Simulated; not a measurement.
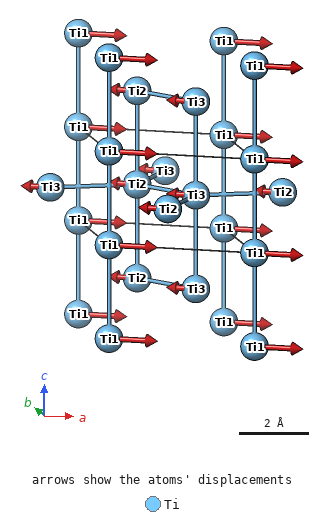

One vibrational mode of crystalline Ti relaxed at 11 GPa at the zone centre. Displacements are drawn as red arrows; their common scale and sign are arbitrary. The picture is a ball-and-stick view of the cell of the calculation, seen slightly off an axis.

Method: DFT PBE, scalar-relativistic, plane waves, PAW.

Input
```yaml
crystal:
  lattice:
    - [4.4548477787, 0.0, 0.0]
    - [-2.2274238893, 3.8580113464, 0.0]
    - [0.0, 0.0, 2.7558768819]
  atoms:
    - { symbol: Ti, position: [0.0, 0.0, 0.0] }
    - { symbol: Ti, position: [0.3333333333, 0.6666666667, 0.5] }
    - { symbol: Ti, position: [0.6666666667, 0.3333333333, 0.5] }
basis:
  ecutwfc: 420
kpoints:
  mp_grid: { grid: [12, 12, 14] }
hamiltonian:
  xc: pbe
scf:
  occupations: { method: fermi_dirac, width: 0.15 }
output:
  eigenvalues: true
phonons:
  method: dfpt
  eigenvectors: true
```

Command:
```bash
dft run input.yaml --threads 1 --pin off --max-ram 3072MiB --backend cpu --events-out ev --progress --plain --runs-dir out
```

The frequencies depend somewhat on the k-mesh and the smearing.

**Describe the mode and give its frequency.**

This is the E₁u mode (doubly degenerate; one member of the set is drawn) at 201 cm⁻¹, optical level 2 of 4, counted from below, infrared-active by symmetry. The Ti (1a) sublattice moves against the Ti (2d) sublattice, along a. In this calculation the crystal has no gap, so free carriers would screen its infrared response.

The PBE phonon run behind this took 99 s on one thread of Intel Xeon 6975P-C (Granite Rapids), with a peak memory of 1.6 GiB. The host was shared, so the time is rough. The program was a development build.
